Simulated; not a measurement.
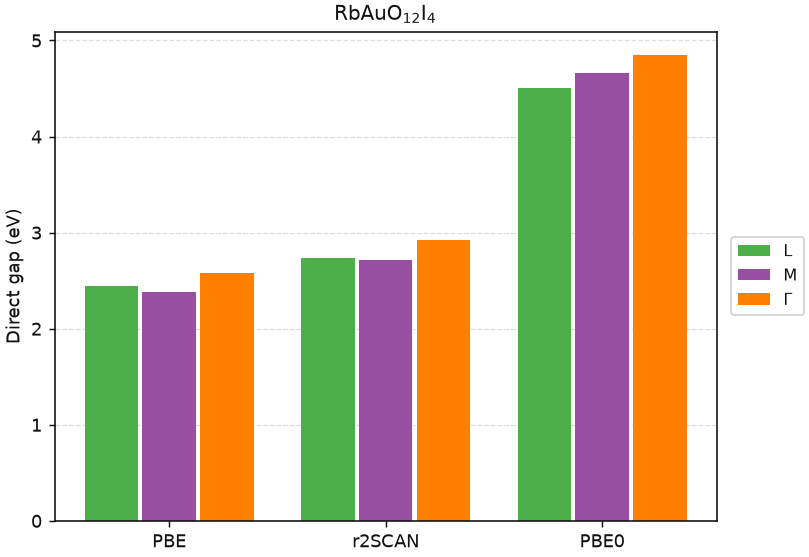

Direct gap at each named k point, by several methods on one cell of RbAuO12I4, space group C2, 18 atoms in the primitive cell, relaxed with r2SCAN; a = 7.36 Å, b = 7.36 Å, c = 8.40 Å, α = 107.36°, β = 107.36°, γ = 44.25°. All runs are without spin-orbit coupling and carry no moments. In reduced coordinates of the cell that was run, L is (0.5, 0.5, 0.5) and M is (0, 0.5, 0). The cell is at 4 GPa in PBE. In some of the methods the smallest gap is indirect or lies off these points.

| method | program | L (eV) | M (eV) | Γ (eV) |
| --- | --- | --- | --- | --- |
| PBE | unnamed code | 2.44 | 2.38 | 2.58 |
| r2SCAN | unnamed code | 2.74 | 2.72 | 2.92 |
| PBE0 | unnamed code | 4.51 | 4.66 | 4.85 |

Estimate the HSE06 values. It was run as: HSE06, built-in PAW set, 4×4×2 k mesh, 420 eV cutoff, fixed occupations.

Answer. HSE06 screens off the long-range part of PBE0's exact exchange, so it lies between PBE and PBE0, here 0.75 eV under PBE0 at L. HSE06 gives 3.76 eV at L, 3.90 eV at M and 4.10 eV at Γ, which is +1.32 eV from PBE at L.

Does HSE06 open these direct gaps by one amount over PBE?

Answer. The shifts are +1.32 eV at L, +1.52 eV at M and +1.52 eV at Γ, and at points that aren't plotted +1.45 eV (Z), +1.53 eV (N) and +1.31 eV (Y): over the named points that both runs hold, a spread of 0.22 eV on a mean of 1.44 eV, so one shift describes them only roughly.

How do the methods rank at L?

Answer. From low to high: PBE 2.44, r2SCAN 2.74, HSE06 3.76, PBE0 4.51 eV.

Settings. PBE: built-in PAW set, 6×6×4 k mesh, 420 eV cutoff, Fermi-Dirac smearing of 0.02 eV. r2SCAN: built-in PAW set, 6×6×4 k mesh, 500 eV cutoff, fixed occupations. PBE0: built-in PAW set, 4×4×2 k mesh, 420 eV cutoff, fixed occupations.

Spin-orbit coupling is left out, which matters for Au and I. The cell comes from a database of computed structures, and whether it is the stable form of this composition wasn't checked. r2SCAN, HSE06 and PBE0: the PAW data sets were made with another functional. LDA, GGA and most meta-GGA functionals understate gaps. Over all k points computed the smallest gap is 2.30 eV in PBE and 2.64 eV in r2SCAN, from the valence top at a point off the named ones to the conduction bottom at L. In reduced coordinates of the cell that was run, Z is (0, 0, −0.5), N is (0, 0.5, 0.5) and Y is (0.5, 0.5, 1).

Wall times with 18 atoms in the input: PBE band structure, 15 s; r2SCAN single point, 17 s; PBE0 single point, 1.8 min; HSE06 single point, 2.2 min. They ran on one NVIDIA H100 GPU, with 4 threads of AMD EPYC 7R13 (Zen 3). This isn't a like-for-like benchmark. The hosts were shared, and the program was a development build.
